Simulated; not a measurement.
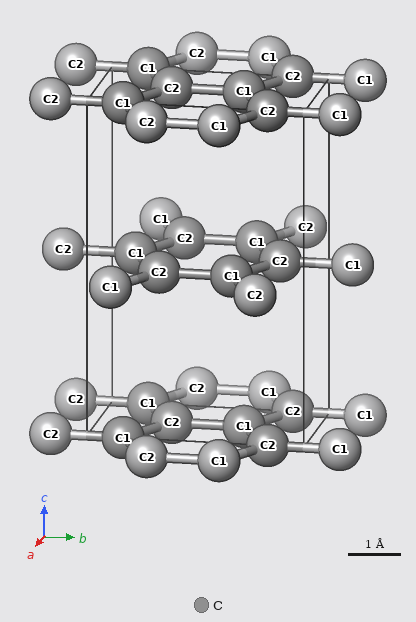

**Figure 1.** The structure of run A (ball-and-stick view of the cell 4 times as large as that of the calculation, set on its symmetry axes, seen slightly off an axis; neighbours outside the cell are drawn fainter; atoms are numbered from 1 in the order of the input). An atom can appear more than once, as a periodic image. Near neighbours in the periodic cell (some may lie outside the picture): C has 3 C at 1.42 Å.

## Two runs on C

System: C (2 atoms in the cell).
Method of run A: DFT PBE, scalar-relativistic, plane waves, PAW, no spin polarisation.

The structure derives from an entry of the Crystallography Open Database. Text and figures count atoms from 1; the logs count them from 0 in places.

### The input, run A
```yaml
crystal:
  lattice:
    - [0.0, 2.127, 3.348]
    - [1.228, 0.0, 3.348]
    - [1.228, 2.127, 0.0]
  atoms:
    - { symbol: C, position: [0.16667, 0.83333, 0.16667] }
    - { symbol: C, position: [0.83333, 0.16667, 0.83333] }
basis:
  ecutwfc: 420
kpoints:
  mp_grid: { grid: [14, 14, 14] }
hamiltonian:
  xc: pbe
scf:
  occupations: { method: gaussian, width: 0.02 }
output:
  forces: true
  stress: true
  eigenvalues: true
  write_density: true
  write_potential: true
  elf: true
  volumetric_format: npy
relax:
  adjacent_minimum: "off"
  f_tol: 0.005
  max_steps: 80
  cell: { stress_tol: 0.05 }
```

Command:
```bash
dft run input.yaml --threads 2 --pin off --max-ram 5120MiB --backend cpu --events-out ev --progress --plain --runs-dir out
```

Hardware: 2 threads of AMD EPYC (Zen 5), 32 GiB of memory available, shared host.

### Output, shortened to warnings, some set-up lines, iterations and results (run A)
```
Basis set: ecut = 420 eV, 333 PW (Γ), exchange–correlation on 54×48×36 points (8 copies of the dense FFT grid, shifted against one another)
Symmetry: 8 space group operations
k-points: 428 of 2744
Initial density: superposition of atomic densities (neutral atoms: chi_scale 0, normalization atom), corrected by the library's trained network
[...]
SCF iter   1: F=—  HF=-501.851109 eV  |F-HF|=—  |Δ(HF+E_count)|=         —  Δρ=2.27e-3  dr2=7.19e-4  ethr=1.77e-3  ⟨swp⟩=4.9  Hψ=23049  notcnv=0
SCF iter   2: F=—  HF=-501.851632 eV  |F-HF|=—  |Δ(HF+E_count)|=   5.24e-4  Δρ=1.18e-3  dr2=1.86e-4  ethr=8.99e-6  ⟨swp⟩=2.9  Hψ=10132  notcnv=0
SCF iter   3: F=—  HF=-501.851728 eV  |F-HF|=—  |Δ(HF+E_count)|=   9.60e-5  Δρ=2.49e-4  dr2=7.62e-6  ethr=2.33e-6  ⟨swp⟩=2.0  Hψ=6431  notcnv=0
SCF iter   4: F=—  HF=-501.851733 eV  |F-HF|=—  |Δ(HF+E_count)|=   4.51e-6  Δρ=8.05e-5  dr2=4.55e-7  ethr=9.52e-8  ⟨swp⟩=2.2  Hψ=5025  notcnv=0
SCF iter   5: F=-501.851733 eV  HF=-501.851733 eV  |F-HF|=5.10e-10  |Δ(HF+E_count)|=   2.77e-7  Δρ=4.83e-6  dr2=2.24e-9  ethr=5.69e-9  ⟨swp⟩=2.3  Hψ=4910  notcnv=0
[... 157 lines ...]
SCF iter   2: F=—  HF=-501.888510 eV  |F-HF|=—  |Δ(HF+E_count)|=   6.34e-7  Δρ=2.29e-5  dr2=1.43e-8  ethr=8.40e-10  ⟨swp⟩=2.8  Hψ=5180  notcnv=0
SCF iter   3: F=—  HF=-501.888510 eV  |F-HF|=—  |Δ(HF+E_count)|=   1.09e-7  Δρ=2.00e-6  dr2=1.22e-10  ethr=1.79e-10  ⟨swp⟩=2.2  Hψ=5074  notcnv=0
SCF iter   4: F=-501.888510 eV  HF=-501.888510 eV  |F-HF|=3.98e-12  |Δ(HF+E_count)|=  9.31e-10  Δρ=1.80e-7  dr2=2.24e-12  ethr=1.00e-12  ⟨swp⟩=6.6  Hψ=13798  notcnv=0
SCF 25 converged in 4 iterations: F = -501.888510 eV  dr2 = 2.24e-12
relax step  25: F+E_penalty+E_count = -501.88851032 eV  Δ(F+E_penalty+E_count) = -4.818e-4 eV  max|allowed force component| = 6.352e-5 eV/Å  Δτ_max = 0.0000 Å  P = +0.009 GPa …
basis re-selected at this cell: Δ(F+E_penalty+E_count) = -4.818e-4 eV, ΔP = +0.008 GPa vs the last step (what re-selecting the basis moved, of the pressure what is left beyond the Pulay correction that the steps carried, after the strain that the cell walked since its last selection, with what the …
SCF converged after 4 iterations
Free energy (F): -501.888510 eV
Harris-Foulkes:  -501.888510 eV  (|F-HF|=3.98e-12)
Internal energy: -501.888510 eV  (E = F + TS)
E sigma→0 (E₀):  -501.888510 eV
Fermi energy:    4.551248 eV
--- Per-component energies (eV) ---
  E_band       = -36.984204
  E_kinetic    = 181.603834
  E_local      = -458.977954  (includes V_loc(G=0)·N_el)
  E_nonlocal   = 54.568833
  E_hartree    = 159.078393
  E_xc         = -95.921512
  E_vxc        = -118.741644  (∫ρ·V_xc dr)
  E_paw        = -198.677254  (= ΣΔE_a)
  E_vpaw       = -13.594069  (= ΣTr[D̂ρ^β])
  E_aug_tail   = 0.000015  (compensation charges beyond the density's cutoff)
  E_ewald      = -143.562866
  E_smearing   = -0.000000  (= −TS)
  E_closure    = 0.000000  (closes the sum)
  Σ components = -501.888510   (vs F -501.888510, Δ=0.00e0)
--- Forces (eV/Å), atoms counted from 1 ---
  atom   1  C      0.00000000    -0.00006352     0.00000000
  atom   2  C     -0.00000000     0.00006352     0.00000000
  max |Σ_I F_I| component: 1.36e-20 eV/Å
--- Stress (GPa, compression-positive) ---
       -0.006909      -0.000000      -0.000000
       -0.000000      -0.007182      -0.000000
       -0.000000      -0.000000       0.040239
  P = ⅓ Tr σ = 0.0087 GPa (0.087 kbar)
--- Relaxed structure (17 steps of the walk, 17 accepted, 8 SCFs on fresh bases) ---
  F+E_penalty+E_count = -501.88851032 eV   max|allowed force component| = 6.352e-5 eV/Å   (the final SCF, on the basis selected at the relaxed cell)
  cell:  # Å, volume = 22.6682 Å³
    - [0.0, 2.1360309728713576, 4.302611872124557]
    - [1.2332396434537176, 0.0, 4.302611872124557]
    - [1.2332396434537176, 2.1360309728713576, 0.0]
  atoms:
    - { symbol: C, position: [0.16667121932584728, 0.8333287806741527, 0.16667121932584728] }
[...]
```

For run B the input was changed thus:
```diff
-  occupations: { method: gaussian, width: 0.02 }
+  occupations: { method: methfessel_paxton, width: 0.3 }
-  write_density: true
-  write_potential: true
-  elf: true
-  volumetric_format: npy
```

How does run B compare with run A?

The total energy of run B is 0.04 meV per atom higher, which comes with the changed settings and measures no stability. The volume per atom goes from 11.33 to 11.36 Å³. The SCF takes 142 iterations over all geometry steps against 117.

### Output, shortened to warnings, some set-up lines, iterations and results (run B)
```
Basis set: ecut = 420 eV, 333 PW (Γ), exchange–correlation on 54×48×36 points (8 copies of the dense FFT grid, shifted against one another)
Symmetry: 8 space group operations
k-points: 428 of 2744
Initial density: superposition of atomic densities (neutral atoms: chi_scale 0, normalization atom), corrected by the library's trained network
[...]
SCF iter   1: F=—  HF=-501.850826 eV  |F-HF|=—  |Δ(HF+E_count)|=         —  Δρ=2.29e-3  dr2=7.36e-4  ethr=1.77e-3  ⟨swp⟩=5.0  Hψ=22214  notcnv=0
SCF iter   2: F=—  HF=-501.851245 eV  |F-HF|=—  |Δ(HF+E_count)|=   4.19e-4  S|Δr|=    0.00e0  Δρ=1.17e-3  dr2=1.81e-4  ethr=9.21e-6  ⟨swp⟩=2.5  Hψ=8403  notcnv=0
SCF iter   3: F=—  HF=-501.851343 eV  |F-HF|=—  |Δ(HF+E_count)|=   9.78e-5  S|Δr|=    0.00e0  Δρ=2.11e-4  dr2=5.31e-6  ethr=2.26e-6  ⟨swp⟩=2.0  Hψ=4964  notcnv=0
SCF iter   4: F=—  HF=-501.851348 eV  |F-HF|=—  |Δ(HF+E_count)|=   5.00e-6  S|Δr|=    0.00e0  Δρ=6.36e-5  dr2=2.35e-7  ethr=6.64e-8  ⟨swp⟩=2.4  Hψ=5134  notcnv=0
SCF iter   5: F=-501.851348 eV  HF=-501.851348 eV  |F-HF|=4.40e-10  |Δ(HF+E_count)|=   3.26e-7  S|Δr|=    0.00e0  Δρ=4.01e-6  dr2=1.52e-9  ethr=1.25e-9  ⟨swp⟩=5.9  Hψ=17716  …
[... 196 lines ...]
SCF iter   2: F=—  HF=-501.888434 eV  |F-HF|=—  |Δ(HF+E_count)|=   6.92e-7  S|Δr|=    0.00e0  Δρ=2.18e-5  dr2=1.31e-8  ethr=7.67e-10  ⟨swp⟩=2.8  Hψ=5168  notcnv=0
SCF iter   3: F=—  HF=-501.888434 eV  |F-HF|=—  |Δ(HF+E_count)|=   1.03e-7  S|Δr|=    0.00e0  Δρ=1.87e-6  dr2=1.04e-10  ethr=1.63e-10  ⟨swp⟩=2.2  Hψ=5075  notcnv=0
SCF iter   4: F=-501.888434 eV  HF=-501.888434 eV  |F-HF|=2.79e-12  |Δ(HF+E_count)|=  8.29e-10  S|Δr|=    0.00e0  Δρ=1.61e-7  dr2=1.78e-12  ethr=1.00e-12  ⟨swp⟩=7.1  Hψ=15816 …
SCF 32 converged in 4 iterations: F = -501.888434 eV  dr2 = 1.78e-12
relax step  32: F+E_penalty+E_count = -501.88843400 eV  Δ(F+E_penalty+E_count) = -4.649e-4 eV  max|allowed force component| = 3.849e-5 eV/Å  Δτ_max = 0.0000 Å  P = +0.006 GPa …
basis re-selected at this cell: Δ(F+E_penalty+E_count) = -4.649e-4 eV, ΔP = +0.008 GPa vs the last step (what re-selecting the basis moved, of the pressure what is left beyond the Pulay correction that the steps carried, after the strain that the cell walked since its last selection, with what the …
SCF converged after 4 iterations
Stability not checked: this state was not tested for a lower state beside it, because cold or Methfessel-Paxton smearing, or corrected tetrahedra, fill the levels in a way that the test cannot read (fill_not_monotonic; see scf.lower_state_search)
Free energy (F): -501.888434 eV
Harris-Foulkes:  -501.888434 eV  (|F-HF|=2.79e-12)
Internal energy: -501.889075 eV  (E = F + TS)
E sigma→0 (E₀):  -501.888594 eV
Entropy (-TS):   0.000641 eV (0.321 meV/atom)
Fermi energy:    4.492901 eV
Step filling:    the computed levels leave a gap of 1.0415 eV = 3.5 smearing widths at the electron count; against every level under it full and every level over it empty, smearing changes F+E_penalty+E_count by +0.077 meV and its σ→0 estimate by -0.083 meV
--- Per-component energies (eV) ---
  E_band       = -37.164323
  E_kinetic    = 181.603504
  E_local      = -460.824452  (includes V_loc(G=0)·N_el)
  E_nonlocal   = 54.568666
  E_hartree    = 159.911773
  E_xc         = -95.921472
  E_vxc        = -118.741561  (∫ρ·V_xc dr)
  E_paw        = -198.677224  (= ΣΔE_a)
  E_vpaw       = -13.594038  (= ΣTr[D̂ρ^β])
  E_aug_tail   = 0.000015  (compensation charges beyond the density's cutoff)
  E_ewald      = -142.549887
  E_smearing   = 0.000641  (= −TS)
  E_closure    = 0.000000  (closes the sum)
  Σ components = -501.888434   (vs F -501.888434, Δ=0.00e0)
--- Forces (eV/Å), atoms counted from 1 ---
  atom   1  C      0.00000000    -0.00003849     0.00000000
  atom   2  C      0.00000000     0.00003849     0.00000000
  max |Σ_I F_I| component: 0.00e0 eV/Å
--- Stress (GPa, compression-positive) ---
       -0.008437       0.000000       0.000000
        0.000000      -0.008608       0.000000
        0.000000       0.000000       0.035781
  P = ⅓ Tr σ = 0.0062 GPa (0.062 kbar)
--- Relaxed structure (23 steps of the walk, 23 accepted, 9 SCFs on fresh bases) ---
  F+E_penalty+E_count = -501.88843400 eV   max|allowed force component| = 3.849e-5 eV/Å   (the final SCF, on the basis selected at the relaxed cell)
[...]
```

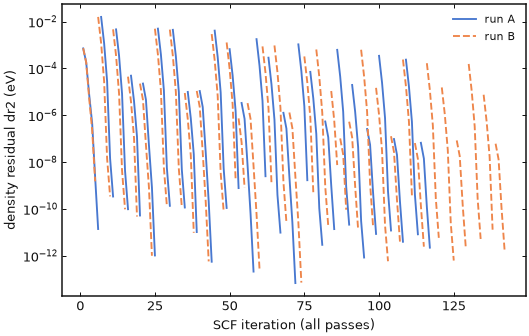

**Figure 2.** Convergence of the two runs: density residual dr2 against the SCF iteration. A break in a curve parts two SCF passes. Run A takes 117 iterations in all, and run B takes 142.

### The two runs side by side

```tsv
quantity	run A	run B
outcome	converged	converged
free energy per atom (eV)	−250.9443	−250.9442
gap on the mesh (eV)	1.04	1.04
pressure (GPa)	0.01	0.01
volume per atom (Å³)	11.33	11.36
largest force (eV/Å)	0.000	0.000
SCF iterations	117	142
irreducible k-points	428	428
wall time (shared host)	32 s	41 s
```

For run B: These settings are looser than, or depart from, a standard set-up, so the numbers are not reference values for this system. The mesh needn't hold the band edges, so the true gap of this method can differ.
